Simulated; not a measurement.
**Energy of RbCl along an even scaling of the cell**

System: RbCl (2 atoms in the cell).
Method: Kohn-Sham DFT of a periodic cell, PBE0, built-in PAW, no spin polarisation.

The 6 runs differ only in the geometry, by an even scaling of the cell at fixed fractional positions. The structure derives from an entry of the Crystallography Open Database.

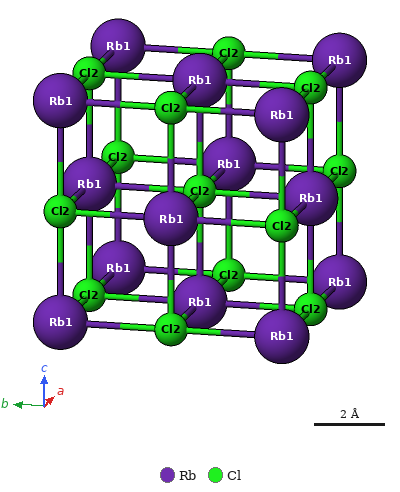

Figure 1. The structure of run 4 (ball-and-stick view of the cell 4 times as large as that of the calculation, set on its symmetry axes, seen at an oblique angle; atoms are numbered from 1 in the order of the input).

**Input of run 4**
```yaml
crystal:
  lattice:
    - [0.0, 3.274, 3.274]
    - [3.274, 0.0, 3.274]
    - [3.274, 3.274, 0.0]
  atoms:
    - { symbol: Rb, position: [0.0, 0.0, 0.0] }
    - { symbol: Cl, position: [0.5, 0.5, 0.5] }
hamiltonian:
  xc: pbe0
  pseudopotentials: { kind: paw }
kpoints:
  mp_grid: { grid: [4, 4, 4] }
scf:
  occupations: { method: fermi_dirac, width: 0.05 }
output:
  forces: true
  stress: true
  eigenvalues: true
```

Run 5 differs from it as follows:
```diff
-    - [0.0, 3.274, 3.274]
-    - [3.274, 0.0, 3.274]
-    - [3.274, 3.274, 0.0]
+    - [0.0, 3.2956827511, 3.2956827511]
+    - [3.2956827511, 0.0, 3.2956827511]
+    - [3.2956827511, 3.2956827511, 0.0]
```

**Results, with one run withheld**

```tsv
run	volume per atom (Å³)	free energy per atom, from the lowest run given (meV)	pressure (GPa)	gap on the mesh (eV)
1	32.989	23.58	2.20	7.31
2	33.690	15.08	1.69	7.23
3	34.392	8.69	1.24	7.16
4	35.094	4.18	0.83	7.09
5	35.796	?	?	?
6	37.200	0.00	−0.14	6.89
```

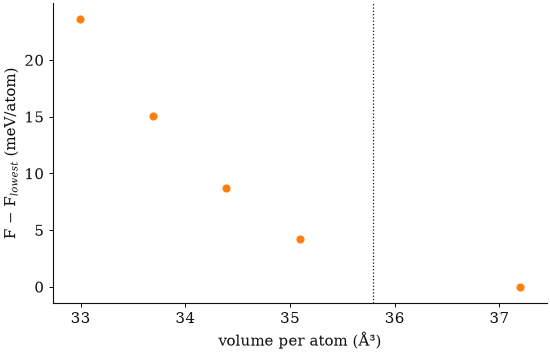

Figure 2. Free energy per atom of the runs given; the dotted line marks run 5.

Fit the runs given and predict run 5.

A cubic polynomial in V^(−2/3) (the Birch–Murnaghan form), fitted to the 5 runs given, misses them by under 0.01 meV per atom. With x = V^(−2/3) − 0.09413 Å⁻², it reads F = 6.9842 + 3770.4 x + 5.0917e+05 x² + 2.9132e+06 x³ (meV per atom). At run 5 it gives 1.35 meV per atom, and the run itself gives 1.35. The slope of the fit gives a pressure −dF/dV of 0.47 GPa there, and the run prints 0.47 GPa. The fit has its minimum at 36.852 Å³ per atom, where V d²F/dV² gives 15 GPa: the bulk modulus at this level, since symmetry fixes the shape and the positions. The gap on the mesh goes, without turning, from 7.31 eV in run 1 to 6.89 eV in run 6; run 5 has 7.02 eV. These are gaps of this functional on this mesh, which can miss the band edges; they aren't the measured gap.

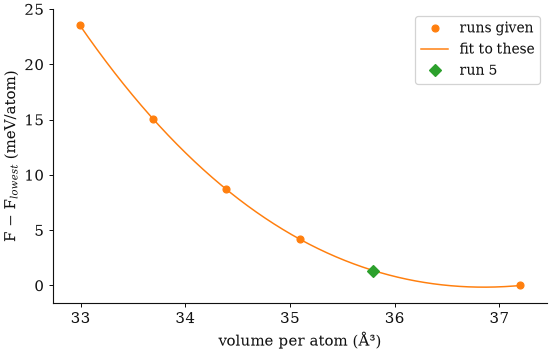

Figure 3. The fit and the withheld run.

**Output, shortened to warnings, some set-up lines, iterations and results (run 5)**
```
Warning: output.stress: scf.convergence.dr2_threshold = 1e-7 eV (the SCF's general default) is looser than the 2e-10 eV advised for a printed stress (1e-10 eV for each atom of the cell: 2). What an SCF threshold leaves in a stress goes as its square root, and in the free energy as the threshold itself, and one threshold admits the most on a small cell: of the crystals measured, under no hybrid …
Warning: output.stress: scf.exx.energy_threshold = 1e-6 eV is looser than the 2e-8 eV advised for a stress under a hybrid functional (1e-8 eV for each atom of the cell: 2). Every SCF of the exchange loop can meet its threshold on dr2 while the loop round them stops early: no threshold on dr2 bounds what that leaves in the stress. Set scf.exx.energy_threshold to 2e-8 eV or tighter. The threshold …
Basis set: ecut = 420 eV, 1411 PW (Γ), exchange–correlation on 64×64×64 points (8 copies of the dense FFT grid, shifted against one another)
Symmetry: 48 space group operations
k-points: 8 of 64
Initial density: superposition of atomic densities (neutral atoms: chi_scale 0, normalization atom), corrected by the library's trained network
[...]
SCF iter   1: F=—  HF=-4350.755969 eV  |F-HF|=—  |Δ(HF+E_count)|=         —  Δρ=9.66e-4  dr2=7.40e-4  ethr=1.77e-3  ⟨swp⟩=2.4  Hψ=684  notcnv=0
SCF iter   2: F=-4350.755746 eV  HF=-4350.755753 eV  |F-HF|=6.57e-6  |Δ(HF+E_count)|=   2.17e-4  Δρ=2.27e-4  dr2=2.95e-5  ethr=1.90e-7  ⟨swp⟩=2.6  Hψ=416  notcnv=0
SCF 1 stopped early in 2 iterations: F = -4350.755746 eV  dr2 = 2.95e-5
SCF iter   1: F=—  HF=-4354.074728 eV  |F-HF|=—  |Δ(HF+E_count)|=         —  Δρ=2.24e-3  dr2=2.90e-3  ethr=1.84e-6  ⟨swp⟩=8.4  Hψ=488  notcnv=0
SCF iter   2: F=—  HF=-4354.073877 eV  |F-HF|=—  |Δ(HF+E_count)|=   8.50e-4  Δρ=1.04e-3  dr2=7.36e-4  ethr=1.84e-6  ⟨swp⟩=3.0  Hψ=222  notcnv=0
SCF iter   3: F=—  HF=-4354.076235 eV  |F-HF|=—  |Δ(HF+E_count)|=   2.36e-3  Δρ=3.81e-4  dr2=1.83e-4  ethr=1.84e-6  ⟨swp⟩=4.0  Hψ=231  notcnv=0  defer=1
SCF iter   4: F=—  HF=-4354.076185 eV  |F-HF|=—  |Δ(HF+E_count)|=   4.94e-5  Δρ=5.67e-5  dr2=6.16e-6  ethr=1.05e-6  ⟨swp⟩=3.0  Hψ=186  notcnv=0
SCF iter   5: F=-4354.076222 eV  HF=-4354.076223 eV  |F-HF|=1.10e-6  |Δ(HF+E_count)|=   3.76e-5  Δρ=3.94e-5  dr2=2.44e-6  ethr=8.17e-9  ⟨swp⟩=4.5  Hψ=325  notcnv=0  defer=1
SCF 2 stopped early in 5 iterations: F = -4354.076222 eV  dr2 = 2.44e-6
SCF iter   1: F=—  HF=-4354.076229 eV  |F-HF|=—  |Δ(HF+E_count)|=         —  Δρ=2.20e-5  dr2=5.42e-7  ethr=2.43e-7  ⟨swp⟩=5.0  Hψ=232  notcnv=0
SCF iter   2: F=—  HF=-4354.076229 eV  |F-HF|=—  |Δ(HF+E_count)|=   8.25e-8  Δρ=6.48e-6  dr2=2.08e-8  ethr=2.49e-9  ⟨swp⟩=3.0  Hψ=219  notcnv=0
SCF iter   3: F=-4354.076229 eV  HF=-4354.076229 eV  |F-HF|=3.92e-9  |Δ(HF+E_count)|=   5.09e-8  Δρ=2.11e-6  dr2=5.67e-9  ethr=7.85e-11  ⟨swp⟩=5.1  Hψ=282  notcnv=0  defer=2
SCF 3 converged in 3 iterations: F = -4354.076229 eV  dr2 = 5.67e-9
  Residual-converged pass: ⟨swp⟩=3.0  Hψ=203  notcnv=0  max |occ|·‖R‖ = 2.4e-6 eV (tolerance 2.4e-6 eV)  dr2=5.65e-9  dr2_onsite=7.98e-11  max |Δocc| = 0.0e0
hybrid outer 2: dexx = +7.569e-8 eV, tail = 1.26e-8 eV, Δε = 2.81e-3 eV (about 1.75e-4 eV left of the loop's levels)
hybrid SCF converged: 2 outer / 8 inner (+2 warm-up), last move |dexx| = 7.57e-8 eV, tail = 1.26e-8 eV
Stability not checked: this state was not tested for a lower state beside it, because the functional holds exact exchange (a hybrid, or Hartree-Fock), whose exchange loop this test does not read (fock_operator; see scf.lower_state_search)
Free energy (F): -4354.076229 eV
Frozen-core exchange: fock
Harris-Foulkes:  -4354.076229 eV  (|F-HF|=3.92e-9)
Internal energy: -4354.076229 eV  (E = F + TS)
E sigma→0 (E₀):  -4354.076229 eV
Fermi energy:    3.150906 eV
--- Per-component energies (eV) ---
  E_band       = -136.733338
  E_kinetic    = 355.025618
  E_local      = -810.415732  (includes V_loc(G=0)·N_el)
  E_nonlocal   = 200.775350
  E_hartree    = 221.499583
  E_xc         = -184.196024
  E_vxc        = -201.046903  (∫ρ·V_xc dr)
  E_exx        = -42.014505  (= α·E_x^exact, valence–valence)
  E_paw        = -3293.259062  (= ΣΔE_a)
  E_vpaw       = -40.042579  (= ΣTr[D̂ρ^β])
  E_aug_tail   = 0.000089  (compensation charges beyond the density's cutoff)
  E_ewald      = -801.033804
  E_core_change = -0.457741  (= ΣΔE_core)
  E_smearing   = -0.000000  (= −TS)
  E_closure    = 0.000000  (closes the sum)
  Σ components = -4354.076229   (vs F -4354.076229, Δ=-9.09e-13)
--- Forces (eV/Å), atoms counted from 1 ---
  atom   1  Rb    -0.00000000     0.00000000    -0.00000000
  atom   2  Cl     0.00000000    -0.00000000     0.00000000
  max |Σ_I F_I| component: 2.10e-30 eV/Å
--- Stress (GPa, compression-positive) ---
        0.468935      -0.000000       0.000000
       -0.000000       0.468935       0.000000
        0.000000       0.000000       0.468935
  P = ⅓ Tr σ = 0.4689 GPa (4.689 kbar)
```

Warnings of the run: the exchange loop's threshold is looser than advised for the stress; the SCF threshold is looser than advised for the printed stress.

Run times: 6 timed runs behind this (PBE0 single point; inputs of 2 atoms) took 4.7 to 5.8 s of wall time each (median 4.9 s), on one NVIDIA H100 GPU, with 2 threads of AMD EPYC 7R13 (Zen 3). The hosts were shared, so the times are rough. The program was a development build.
